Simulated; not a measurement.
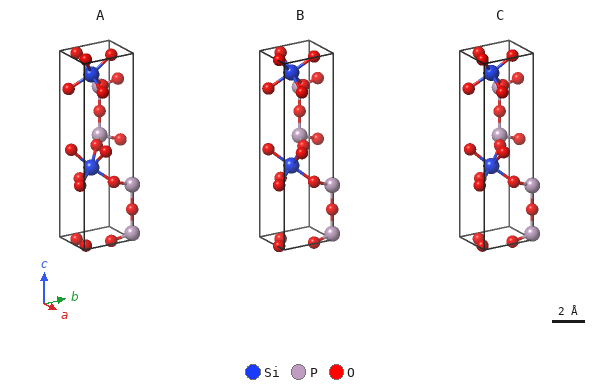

3 geometries from one relaxation of a crystal of SiP₂O₇ (set up in P6_3), in shuffled order. A ball-and-stick model of the cell of the calculation (origin shifted), seen slightly off an axis.

These are results of DFT, PBE, plane-wave PAW, default files, scalar-relativistic, frozen cores, not measurements. Set-up: plane-wave cutoff 420 eV; k-point mesh 6 × 6 × 2; occupations fermi dirac; smearing width 0.02 eV; no spin polarisation; potentials kind: paw, frozen_core: stored; atoms relaxed in a fixed cell; force threshold 0.02 eV/Å; at most 60 steps.

### Order the frames from highest to lowest energy.

A, C, B. They are steps 0, 2, 6, at +146 meV per atom, +40.3 meV per atom relative to the last. The largest moves, 0.43 Å, are those of O atoms. Largest moves by element: O 0.43 Å, Si 0.12 Å, P 0.04 Å. The cell doesn't change. Some distances before and after: O–Si 1.701 → 1.770 Å, O–P 1.476 → 1.524 Å, O–P 1.525 → 1.558 Å, O–P 1.585 → 1.558 Å. Among the angles between lasting bonds that change: Si–O–P 152.3° → 137.4°, O–Si–O 165.2° → 180.0°, O–Si–O 101.8° → 90.7°. The space group (tolerance 0.01 Å) goes from P6_3 (No. 173) to P6_3/m (No. 176). After 5 accepted moves (6 points after the start) the energy has fallen by 146 meV per atom. Largest force component: 4.1 eV/Å at the start, 0.016 eV/Å at the end. 1 step only repeated the SCF at the same geometry. The run took 110 s on 1 thread of Intel(R) Xeon(R) Platinum 8488C (Sapphire Rapids) (shared host), peak memory 0.62 GiB.
